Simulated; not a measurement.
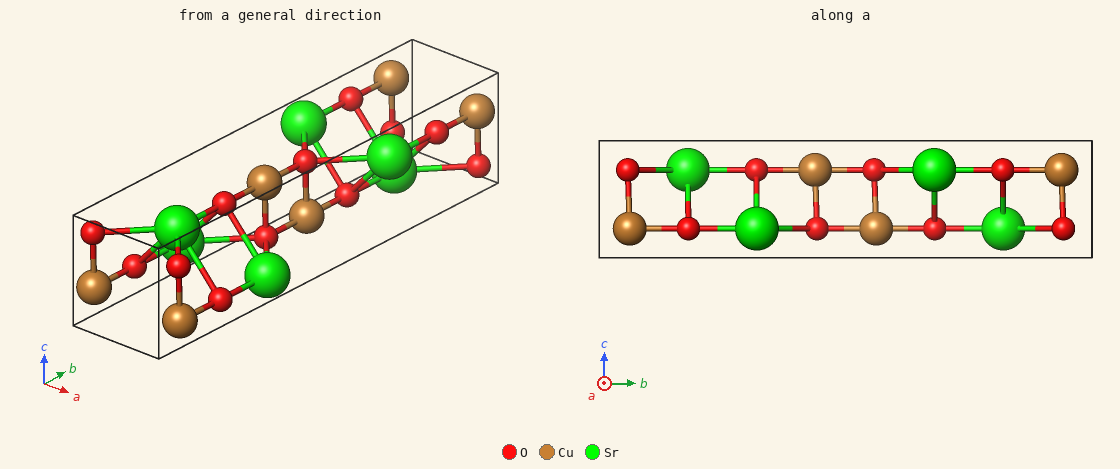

A ball-and-stick rendering, viewed from a general direction and along the a axis. Atoms at the boundary of the conventional unit cell (the box) are drawn once for each face, edge or corner they touch.

The lattice constants are a = 3.57 Å, b = 16.32 Å, c = 3.88 Å, α = 90.00°, β = 90.00°, γ = 90.00°.

Sticks join Cu–O up to 2.45 Å, O–Sr up to 3.11 Å (cut-off distances).

The composition is SrCuO₂.

> What are the crystal system and the lattice centring?

Base-centred orthorhombic.

> State the space group and its number.

Cmcm (No. 63), with O on 4c, O on 4c, Cu on 4c and Sr on 4c.

> What kind of network do the bonds form?

With all bonds counted the structure is a three-dimensional framework. Leaving out the bonds to Sr, what remains is CuO2 chains along [001].

The structure comes from an entry, possibly a prediction, of the Crystallography Open Database. Earlier steps of the study, as a rule a relaxation of our own, may have changed the cell and positions, so they can lie some per cent off the listed ones. It was run through an electronic-structure code as a DFT input.

At this level of theory the run's own cell isn't at rest (compressed, at 6 GPa and force components up to 2.5 eV/Å), so its distances can differ from those at equilibrium, the more so the softer the solid.

The run behind this (8 atoms in its input) took 12 s of wall time on 2 threads of Intel Xeon 6975P-C (Granite Rapids), with a peak memory of 0.66 GiB. The command was `dft run input.yaml --threads 2 --pin off --max-ram 5120MiB --backend cpu --events-out ev --progress --plain --runs-dir out`. The host was shared, so the time is rough. The program was a development build.
